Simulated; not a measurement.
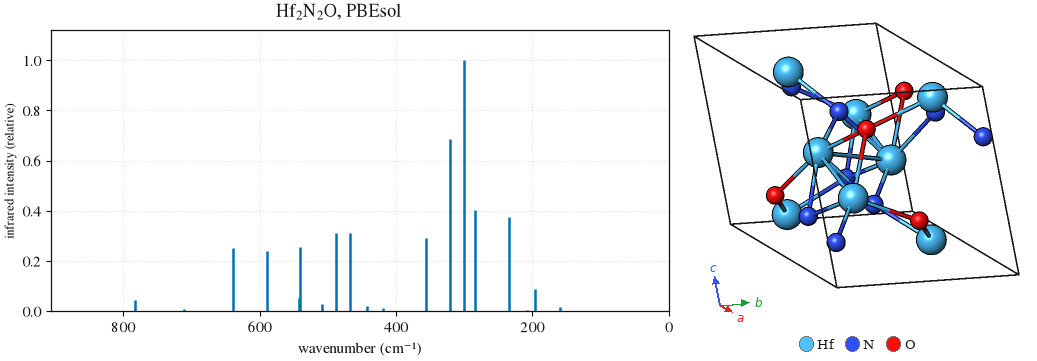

The picture above shows the infrared spectrum of the zone-centre phonons for Hf₂N₂O, space group Cc (No. 9). The spectrum is scaled to its strongest line. These are zero-field (TO) frequencies; inactive modes don't show. The conventional cell is drawn beside the plot.

The given structure:
```
CELL_PARAMETERS angstrom
4.65696 -2.74765 0.00297
4.65696 2.74765 0.00297
-3.19537 0.00000 4.84723
ATOMIC_POSITIONS crystal
Hf 0.67036 0.13431 0.42703
Hf 0.84968 0.37113 0.07080
Hf 0.13431 0.67036 0.92703
Hf 0.37113 0.84968 0.57080
N 0.04058 0.94904 0.73538
N 0.94904 0.04058 0.23538
N 0.54531 0.74574 0.25306
N 0.74574 0.54531 0.75306
O 0.25168 0.44217 0.26374
O 0.44217 0.25168 0.76374
```

Calculation: perturbation theory at the zone centre of a relaxed insulator, optical modes (intensities summed over a level), dielectric tensors and Born charges, a negative frequency is imaginary, spin-unpolarised plane waves. Level: PBEsol.

- periodic directions: 3
- potentials: PAW
- wave cutoff: 420 eV
- k mesh: 4×4×4

Question: Which are the strongest infrared lines?

Answer: The strongest infrared line is at 300.8 cm⁻¹, followed by 320.5 (69 % of it), 284.6 (40 % of it) and 234.3 (38 % of it).

The computed values:

| frequency (cm⁻¹) | infrared ((debye/Å)²/amu) |
| --- | --- |
| 112.2 | 0.082 |
| 139.3 | 0.066 |
| 142.8 | 0.033 |
| 147.5 | 0.054 |
| 151.4 | 0.121 |
| 159.9 | 1.6 |
| 195.5 | 8.7 |
| 199.5 | 0.076 |
| 208.2 | 0.409 |
| 234.3 | 36.9 |
| 284.6 | 39.8 |
| 300.8 | 98.4 |
| 320.5 | 67.5 |
| 356.3 | 28.7 |
| 377.4 | 0.006 |
| 419.7 | 1.21 |
| 442.6 | 1.83 |
| 467.5 | 30.7 |
| 488.2 | 30.7 |
| 508.4 | 2.71 |
| 541.0 | 25.2 |
| 542.7 | 4.91 |
| 585.5 | 0.069 |
| 588.7 | 23.4 |
| 638.2 | 24.9 |
| 710.2 | 0.659 |
| 782.0 | 4.47 |

Timing: the PBEsol phonon run behind this took 2.4 min on 4 threads of AMD EPYC 9R45 (Zen 5), with a peak memory of 3.3 GiB. Command: `dft run input.yaml --threads 4 --pin off --max-ram 6451MiB --backend cpu --events-out ev --progress --plain --runs-dir out`. The host was shared, so the time is rough. The program was a development build.
